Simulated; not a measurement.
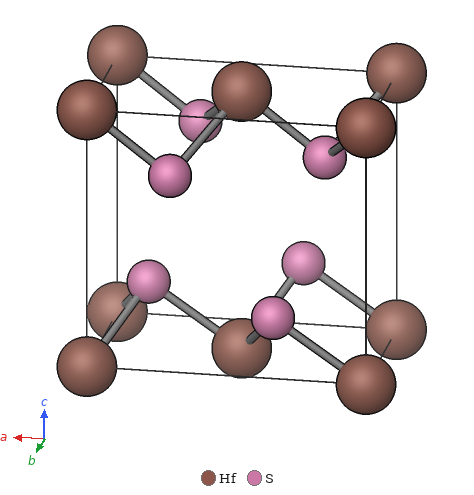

This ball-and-stick model is shown from a general direction. The parallelepiped is the conventional unit cell.

HfS₂, space group Cm (No. 8), a = 6.30 Å, b = 3.64 Å, c = 6.06 Å, α = 90.00°, β = 90.00°, γ = 90.00°.

The calculation used DFT PBE, scalar-relativistic, plane waves, PAW, with a cutoff energy of 420 eV, k-points about 0.22 Å⁻¹ apart, Gaussian smearing of 0.02 eV, no spin polarisation.

Question: Does it come out as a metal, or with a gap?

Answer: A semiconductor at this level, with a gap of 1.08 eV on the k-mesh (the true edges may lie between mesh points, so the gap can be somewhat smaller).

Question: What pressure does the calculation give for this cell?

Answer: The computed pressure is 3.1 GPa (compressed: it would expand). The stress isn't hydrostatic: its largest component is 7.0 GPa in size.

The model was built from a structure listed in the Materials Project. The cell was then strained or its atoms displaced on purpose. An electronic-structure calculation with the program was run on it.

At this level of theory the cell isn't at rest (force components up to 1.5 eV/Å), so its distances can differ from those at equilibrium, the more so the softer the solid.

Cost: the PBE single point behind this (3 atoms in its input) took 32 s of wall time on one thread (processor not recorded). The program was a development build.
